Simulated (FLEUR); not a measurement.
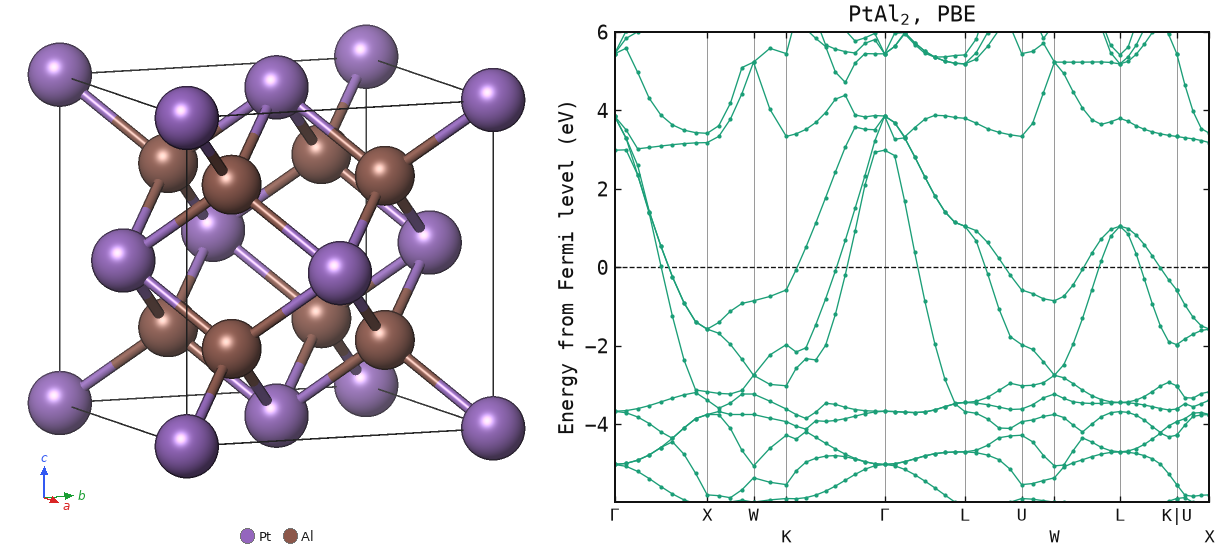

Band structure, beside the structure. Energies are counted from the Fermi level. The path has few k points, so lines between them are rough.

System: fluorite-type PtAl2, space group Fm-3m (No. 225), 3 atoms in the primitive cell; cubic a = 5.910 Å.

Computed with FLEUR: PBE, all-electron, no spin polarisation, no spin-orbit coupling, 8×8×8 k mesh, Fermi-Dirac smearing of 0.05 eV.

**Is there a gap at the Fermi level?**

A metal: bands cross the Fermi level along this path.

**Which levels at W lie nearest to the Fermi level?**

At W the nearest levels lie 0.86 eV below and 5.23 eV above the Fermi level.

Spin-orbit coupling is left out, which matters for Pt. Bands are joined in order of energy, so crossings between the computed points show as kinks or gaps.

Time and hardware: the PBE band structure behind this (3 atoms in its input) took 4.3 min of wall time on one thread of Intel Xeon Platinum 8259CL (Skylake/Cascade Lake). The host was shared, so the time is rough.
